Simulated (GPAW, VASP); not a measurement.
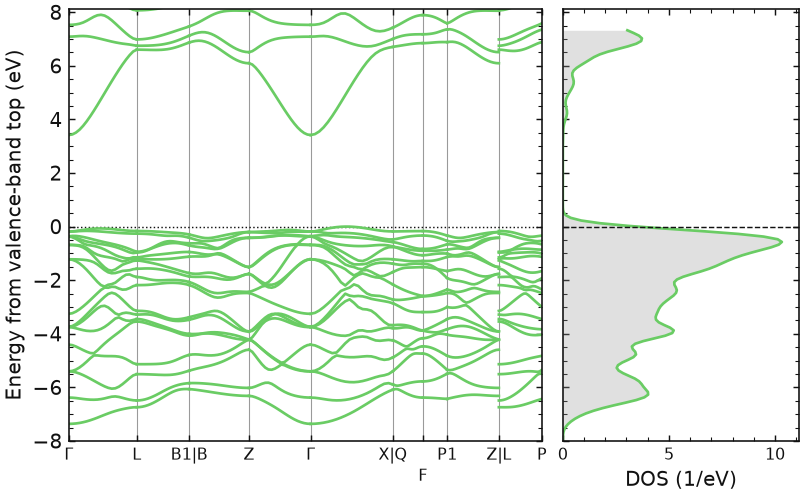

Band structure and density of states. Energies are counted from the top of the valence band. The DOS curve is built from the levels of the k mesh with Gaussians 0.55 eV wide, which also blur the band edges; ripples of that width can come from the mesh.

### Which of these calculations gave it?
A. MoGe₂, space group I4/mmm (No. 139), 3 atoms in the primitive cell (a = 3.320 Å, c = 8.186 Å (tetragonal axes)); PBEsol
B. zincblende AgI, space group F-43m (No. 216), 2 atoms in the primitive cell (cubic a = 6.473 Å); PBEsol+U
C. AlGa₃O₆, space group R3 (No. 146), 10 atoms in the primitive cell (a = 4.932 Å, c = 13.462 Å (hexagonal axes)); PBEsol

C. The material is gapped. The gap along this path is 3.42 eV and indirect, from the valence-band top between Γ and X to the conduction-band bottom at Γ; the smallest direct gap is 3.60 eV, at Γ. The top valence band spans 0.4 eV and the lowest conduction band 3.5 eV. The direct gaps are 6.30 eV at Z, 7.22 eV at P and 6.77 eV at L. A rhombohedral lattice: the path Γ–L–B1|B–Z–Γ–X|Q–F–P1–Z|L–P runs through the special points of its Brillouin zone.

Level of theory: PBEsol, VASP PAW PBE potentials, release 64 (Ga_d, Al, O), no spin polarisation, no spin-orbit coupling, 6×6×6 k mesh, 520 eV cutoff, Gaussian smearing of 0.02 eV; code VASP.

The PAW data sets were made with another functional. LDA, GGA and most meta-GGA functionals understate gaps. The cell was built from a pattern and not relaxed, so its bond lengths can be off. In reduced coordinates of the cell that was run, L is (0, −0.5, 0), B1 is (0.468, −0.266, 0.234), B is (0.266, −0.266, 0.5), Z is (0, 0, 0.5), X is (0.367, −0.367, 0), Q is (0.367, −0.266, 0.367), F is (0.5, 0, 0.5), P1 is (0.399, 0, 0.633) and P is (0, −0.399, 0.367).

Wall times: PBEsol+U band structure in GPAW (2 atoms), 90 s on one thread of Intel Xeon Platinum 8375C (Ice Lake); PBEsol band structure in GPAW (3 atoms), 98 s on one thread of Arm Neoverse V2. The times give a sense of scale, and aren't a controlled comparison. The hosts were shared, so the times are rough.
